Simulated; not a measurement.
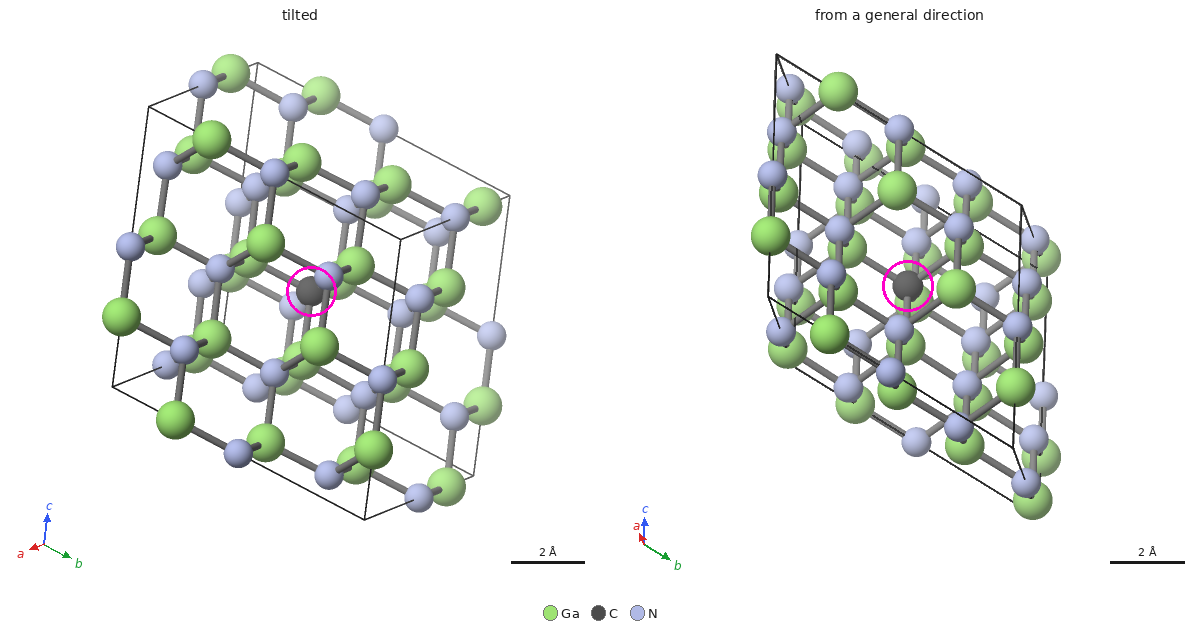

The crystal in a ball-and-stick representation, seen slightly off an axis and from a general direction. The edges of the supercell are marked. The host is GaN, in a cell of 32 sites, and the cell carries a charge of -1. A ring marks the defect's site.

### Name the defect and give its surroundings.

Carbon on a nitrogen site (a substitutional impurity). It is bonded to four Ga in a tetrahedral arrangement at about 1.9 Å.

The atoms were relaxed in the host's cell with DFT PBE, scalar-relativistic, plane waves, PAW.

Timing: the PBE relaxation behind this (32 atoms in its input) took 26 s of wall time on 4 threads of Arm Neoverse N1, with a peak memory of 1.2 GiB. The machine was shared with other jobs. The program was a development build.
